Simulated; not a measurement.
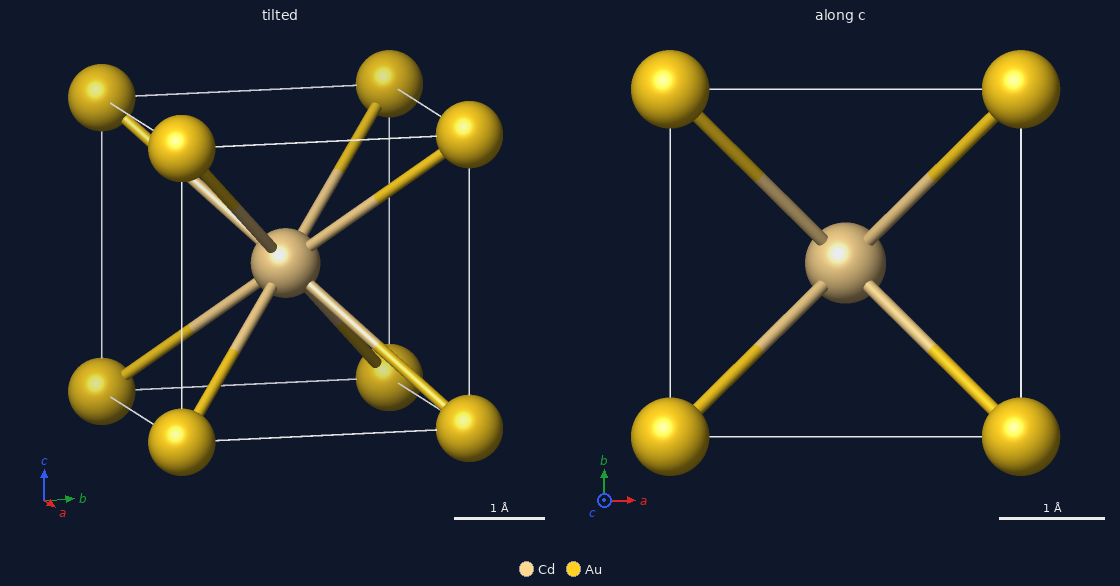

We look at a ball-and-stick model of the crystal slightly off an axis and along the c axis. The unit cell is outlined; an atom on or near a face, edge or corner is repeated at each equivalent position.

CdAu, a = 3.37 Å, b = 3.34 Å, c = 3.34 Å, α = 90.00°, β = 90.00°, γ = 90.00°.

Calculation details: DFT PBEsol, scalar-relativistic, plane waves, PAW; a basis cut at 420 eV, k-mesh 14×14×14, Gaussian smearing of 0.15 eV, no spin polarisation.

What does the calculation say: metal or gapped?

Answer. No gap: in this calculation bands cross the Fermi level.

What is the pressure at this volume?

Answer. The computed pressure is -3.2 GPa (stretched: it would shrink).

The cell started as a measured structure from the Crystallography Open Database. The cell was then strained or its atoms displaced on purpose. A calculation with the program used it as input.

Run time: the PBEsol single point behind this (2 atoms in its input) needed 14 s on one thread of Arm Neoverse V1, with a peak memory of 0.46 GiB. The host was shared, so the time is rough. The program was a development build.
